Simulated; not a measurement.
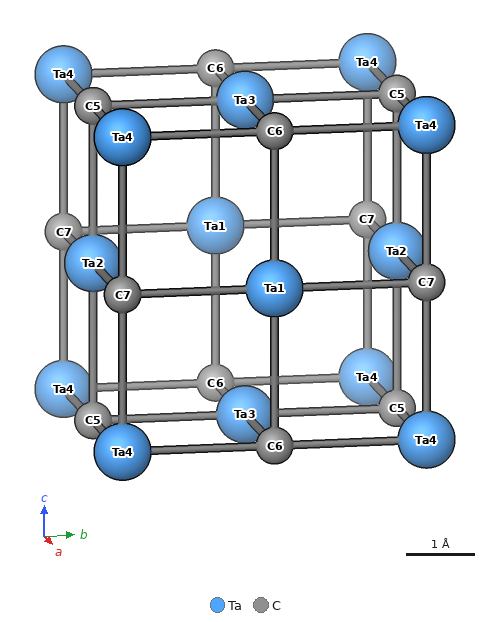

The structure as given in the input (ball-and-stick view of the cell of the calculation, seen slightly off an axis; atoms are numbered from 1 in the order of the input). An atom can appear more than once, as a periodic image. Near neighbours in the periodic cell (some may lie outside the picture): Ta has 4 C at 2.29 to 2.38 Å; Ta has 6 C at 2.29 to 2.38 Å; C has 6 Ta at 2.29 to 2.38 Å.

# Single-point calculation of Ta$_{4}$C$_{3}$

The run: single-point calculation of Ta$_{4}$C$_{3}$ (P4/mmm, 7 atoms in the cell). Method and program: DFT PBEsol, scalar-relativistic, plane waves, PAW, no spin polarisation.

The structure derives from a Materials Project entry. It belongs to a series of runs on one base structure; here: strain +0.040 along x and y, +0.080 along z, atoms carried along. Figures and captions count atoms from 1; the log counts them from 0 in places.

### Output
```
Engine: dft, x86_64-unknown-linux-gnu
Pseudopotentials: kind: paw
Pseudopotential: Ta, paw, valence charge 13, recommended cutoff 420 eV (normal), Ta.paw
Pseudopotential: C, paw, valence charge 4, recommended cutoff 420 eV (normal), C.paw
Functional definition: PBEsol
  exchange = pbesol_x
  correlation = pbesol_c
Crystal: 7 atoms, lattice volume = 99.682 Å³
Basis set: ecut = 420 eV, 1959 PW (Γ), exchange–correlation on 64×64×64 points (8 copies of the dense FFT grid, shifted against one another)
Bands: 39, of which v1, the nominal top of the filled ones, is band 32 counted from 1 (31 counted from 0)
Symmetry: 16 space group operations
Space group: P4/mmm (ITA 123), of the structure as read, at distance tolerance 4.6e-5 Å
k-points: 126 of 1000
Non-local potential: Ta, projectors of the file, l = 0: 3, l = 1: 2, l = 2: 2, l = 3: 1
Non-local potential: C, projectors of the file, l = 0: 2, l = 1: 2, l = 2: 1
PAW form: soft (Blöchl's): semilocal exchange-correlation on the pseudo side does not see the compensation charge
PAW frozen core: Ta, regenerated for the run's functional, and the local potential with it (the file was generated under x = pbe(κ = 0.804, μ = 0.2195149727645171), c = pbe(β = 0.06672455060314922))
PAW frozen core: C, regenerated for the run's functional, and the local potential with it (the file was generated under x = pbe(κ = 0.804, μ = 0.2195149727645171), c = pbe(β = 0.06672455060314922))
PAW one-centre angular grid: Ta, 590 points (default); XC on 64 Gauss nodes
PAW one-centre angular grid: C, 110 points (default); XC on 64 Gauss nodes
Initial density: superposition of atomic densities (neutral atoms: chi_scale 0, normalization atom), corrected by the library's trained network
Initial wavefunctions: pseudopotential atomic-orbital guess
Functional: x = pbesol(κ = 0.804, μ = 0.12345679012345678), c = pbesol(β = 0.046)
SCF iter   1: F=—  HF=-39968.043317 eV  |F-HF|=—  |Δ(HF+E_count)|=         —  Δρ=1.26e-2  dr2=4.95e-1  ethr=1.77e-3  ⟨swp⟩=4.6  Hψ=18808  notcnv=0
preconditioner: auto → Kerker (q_TF=auto, 2.534 Å⁻¹)  [metal: Δε(μ)=0.006 eV  Ē_g=6.525 eV  σ=0.150 eV  W_gap=0.02  n_scr=26 (ndim 8)  ℏωp=21.0 eV  f_vac=0.000  D(μ)=3.93/eV (n_scr^D=28)]
SCF iter   2: F=—  HF=-39967.966307 eV  |F-HF|=—  |Δ(HF+E_count)|=   7.70e-2  Δρ=3.67e-3  dr2=4.45e-2  ethr=7.73e-4  ⟨swp⟩=1.2  Hψ=5960  notcnv=0  defer=4
SCF iter   3: F=—  HF=-39967.957931 eV  |F-HF|=—  |Δ(HF+E_count)|=   8.38e-3  Δρ=1.25e-3  dr2=3.42e-3  ethr=6.96e-5  ⟨swp⟩=2.0  Hψ=5801  notcnv=0  defer=4
SCF iter   4: F=—  HF=-39967.957247 eV  |F-HF|=—  |Δ(HF+E_count)|=   6.85e-4  Δρ=5.52e-4  dr2=4.05e-4  ethr=5.35e-6  ⟨swp⟩=2.0  Hψ=6561  notcnv=0  defer=4
SCF iter   5: F=—  HF=-39967.957127 eV  |F-HF|=—  |Δ(HF+E_count)|=   1.20e-4  Δρ=1.39e-4  dr2=2.39e-5  ethr=6.32e-7  ⟨swp⟩=2.2  Hψ=6731  notcnv=0  defer=4
SCF iter   6: F=—  HF=-39967.957255 eV  |F-HF|=—  |Δ(HF+E_count)|=   1.28e-4  Δρ=4.01e-5  dr2=2.22e-6  ethr=3.73e-8  ⟨swp⟩=2.0  Hψ=6590  notcnv=0  defer=14
SCF iter   7: F=—  HF=-39967.957255 eV  |F-HF|=—  |Δ(HF+E_count)|=   3.34e-7  Δρ=1.25e-5  dr2=2.47e-7  ethr=3.47e-9  ⟨swp⟩=2.0  Hψ=6763  notcnv=0  defer=14
SCF iter   8: F=-39967.957255 eV  HF=-39967.957255 eV  |F-HF|=2.96e-8  |Δ(HF+E_count)|=   4.13e-8  Δρ=4.59e-6  dr2=4.06e-8  ethr=1.56e-10  ⟨swp⟩=13.9  Hψ=32541  notcnv=0
SCF 1 converged in 8 iterations: F = -39967.957255 eV  dr2 = 4.06e-8
  greatest PAW one-centre occupation: 1.000 electrons in one spin orbital (limit 2), on the Ta atom at site 3 (counted from 0), in its partial waves of l = 0
```

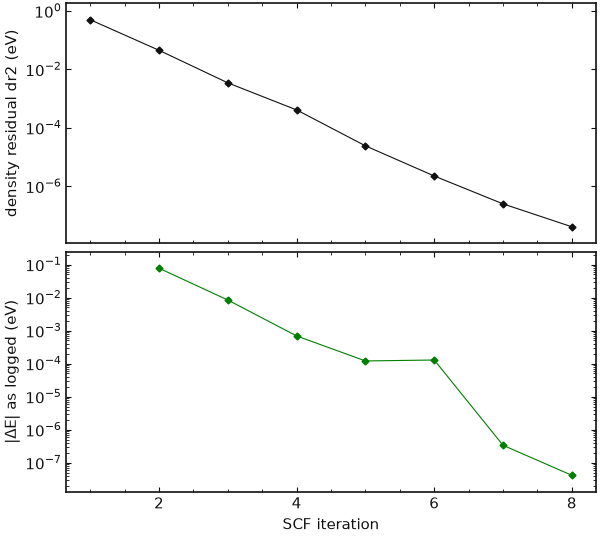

Convergence of the self-consistent field: density residual dr2 and size of the energy change against the SCF iteration. The residual falls at every step.

```
SCF converged after 8 iterations
Free energy (F): -39967.957255 eV
Harris-Foulkes:  -39967.957255 eV  (|F-HF|=2.96e-8)
Internal energy: -39967.907004 eV  (E = F + TS)
E sigma→0 (E₀):  -39967.932130 eV
Entropy (-TS):   -0.050251 eV (-7.179 meV/atom)
Fermi energy:    15.985359 eV
--- Per-component energies (eV) ---
  E_band       = -518.305055
  E_kinetic    = 1700.916986
  E_local      = -2696.065334  (includes V_loc(G=0)·N_el)
  E_nonlocal   = 140.986374
  E_hartree    = 897.174466
  E_xc         = -1002.904547
  E_vxc        = -982.647071  (∫ρ·V_xc dr)
  E_paw        = -33371.417634  (= ΣΔE_a)
  E_vpaw       = -475.846036  (= ΣTr[D̂ρ^β])
  E_aug_tail   = 0.000771  (compensation charges beyond the density's cutoff)
  E_ewald      = -5637.515974
  E_core_change = 0.917887  (= ΣΔE_core)
  E_smearing   = -0.050251  (= −TS)
  E_closure    = -0.000000  (closes the sum)
  Σ components = -39967.957255   (vs F -39967.957255, Δ=0.00e0)
--- Forces (eV/Å), atoms counted from 1 ---
  atom   1  Ta     0.00000000    -0.00000000     0.00000000
  atom   2  Ta     0.00000000     0.00000000     0.00000000
  atom   3  Ta     0.00000000     0.00000000     0.00000000
  atom   4  Ta     0.00000000     0.00000000     0.00000000
  atom   5  C      0.00000000     0.00000000     0.00000000
  atom   6  C      0.00000000    -0.00000000     0.00000000
  atom   7  C      0.00000000    -0.00000000     0.00000000
  max |Σ_I F_I| component: 8.28e-29 eV/Å
--- Stress (GPa, compression-positive) ---
      -32.149723       0.000000       0.000000
        0.000000     -32.149723       0.000000
        0.000000       0.000000     -38.648233
  P = ⅓ Tr σ = -34.3159 GPa (-343.159 kbar)
--- Band table (eV; the first three rows and the last of 126) ---
  k-point 0: bands = ["-53.0035", "-52.3838", "-52.3626", "-52.3319", "-19.5225", "-19.4899", "-19.4899", "-18.9699", "-18.9264", "-18.9264", "-18.9101", "-18.8567", "-18.8567", "-18.6073", "-18.5932", "-18.5932", "2.7860", "4.4211", "4.4500", "11.8049", "12.1110", "12.4509", "12.4509", "12.6986", "12.6986", "12.7355", "14.5849", "14.7437", "14.7437", "15.2985", "15.3424", "15.4711", "15.4711", "15.6586", "15.6586", "16.8375", "17.3092", "18.6451", "18.9697"]
  k-point 1: bands = ["-53.0035", "-52.3836", "-52.3625", "-52.3320", "-19.5196", "-19.4883", "-19.4883", "-18.9695", "-18.9261", "-18.9261", "-18.9105", "-18.8568", "-18.8568", "-18.6122", "-18.5951", "-18.5951", "2.8523", "4.4389", "4.4972", "11.6493", "12.1459", "12.3767", "12.3767", "12.7074", "12.7074", "12.7786", "14.1934", "14.6123", "14.8258", "14.8258", "15.2152", "15.2287", "15.2287", "16.0045", "16.0045", "17.3387", "17.4480", "18.8006", "18.9769"]
  k-point 2: bands = ["-53.0035", "-52.3831", "-52.3626", "-52.3326", "-19.5118", "-19.4842", "-19.4842", "-18.9683", "-18.9257", "-18.9257", "-18.9115", "-18.8567", "-18.8567", "-18.6252", "-18.6003", "-18.6003", "3.0412", "4.4755", "4.6264", "11.2442", "12.2324", "12.2324", "12.2631", "12.6925", "12.6925", "12.9051", "13.3809", "13.5655", "14.8052", "14.8052", "14.9869", "15.2770", "15.2770", "16.4860", "16.4860", "17.4152", "17.7232", "18.7462", "19.2055"]
  k-point 125: bands = ["-53.0032", "-52.3722", "-52.3722", "-52.3341", "-19.5468", "-19.5313", "-19.5313", "-18.9779", "-18.9604", "-18.9604", "-18.8825", "-18.7767", "-18.7767", "-18.7325", "-18.5639", "-18.5357", "6.1382", "6.1382", "6.1723", "8.3651", "8.9973", "9.0512", "9.0512", "11.3351", "11.3759", "11.5938", "11.5938", "11.6194", "14.7691", "15.2223", "15.2223", "15.6692", "18.5584", "18.5584", "18.6263", "18.8103", "18.8572", "18.8923", "19.0791"]
```

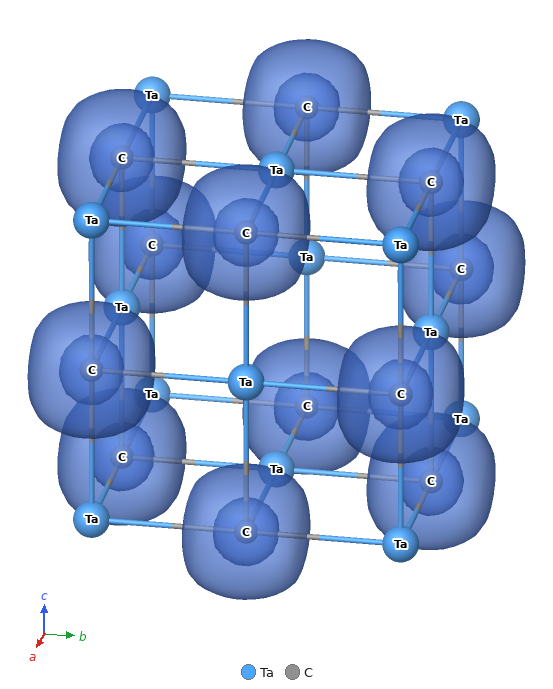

Isosurface of the ELF at 0.65 (blue), seen at an oblique angle. Core shells and regions of very low density are left out. Sticks mark near contacts. The outline is the cell set on symmetry axes. Profiles from the grid: Ta–C (2.29 Å): the ELF is about 0.25 at the midpoint; no shared pair; the contact is polar. Ta–C (2.38 Å): the ELF is about 0.25 at the midpoint; no shared pair; the contact is polar. The plotted fields are those of the smooth pseudo-waves, so they aren't physical inside the PAW spheres.

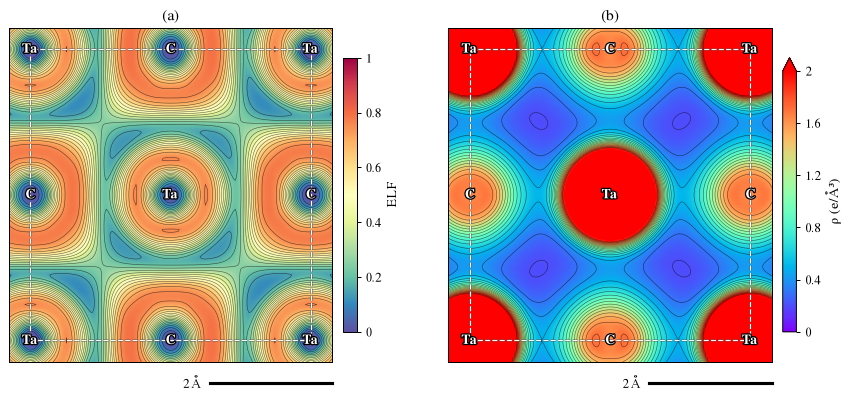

(a) ELF; (b) valence charge density (pseudo) on the (010) plane of the conventional cell. Atoms in the plane: Ta and C. Ta–C (2.29 Å): ρ is about 0.51 e/Å³ halfway; the ELF is about 0.25 at the midpoint (a polar contact without a shared pair, in a metal). Ta–C (2.38 Å): ρ at the midpoint is about 0.42 e/Å³; the ELF is about 0.25 at the midpoint; a polar contact without a shared pair, in a metal. Away from the nuclei the density in this plane falls to 0.19 e/Å³ at its lowest. The strong features right at Ta lie inside the PAW spheres (semicore, d or f shells) and say nothing about bonding.

This output came from the following input.

### Input
```yaml
crystal:
  lattice:
    - [4.5787062939, 0.0, 0.0]
    - [0.0, 4.5787062939, 0.0]
    - [0.0, 0.0, 4.7548103822]
  atoms:
    - { symbol: Ta, position: [0.0, 0.5, 0.5] }
    - { symbol: Ta, position: [0.5, 0.0, 0.5] }
    - { symbol: Ta, position: [0.5, 0.5, 0.0] }
    - { symbol: Ta, position: [0.0, 0.0, 0.0] }
    - { symbol: C, position: [0.5, 0.0, 0.0] }
    - { symbol: C, position: [0.0, 0.5, 0.0] }
    - { symbol: C, position: [0.0, 0.0, 0.5] }
basis:
  ecutwfc: 420
kpoints:
  mp_grid: { grid: [10, 10, 10] }
hamiltonian:
  xc: pbesol
scf:
  occupations: { method: gaussian, width: 0.15 }
output:
  forces: true
  stress: true
  eigenvalues: true
  write_density: true
  write_potential: true
  elf: true
  volumetric_format: npy
```

Command:
```bash
dft run input.yaml --threads 2 --pin off --max-ram 5120MiB --backend cpu --events-out ev --progress --plain --runs-dir out
```

### Key numbers

```csv
quantity,value
outcome,converged
space group (tolerance 0.01 Å),P4/mmm (123)
electrons treated,64
free energy,−39967.9573 eV
Fermi energy,15.985 eV
gap on the k-point mesh,none (metallic)
pressure,−34.32 GPa
largest force (length of the vector),under 0.001 eV/Å
hardware,"2 threads of Oxide Virtual Turin-like (Zen 5), 32 GiB of memory available, shared host"
wall time,9.3 s (CPU time 18 s)
peak memory,0.64 GiB
```

### Remarks

Spin–orbit coupling is left out, which matters for Ta. The cell is under a tension of 34 GPa at this level, so it is not at its volume of zero pressure.
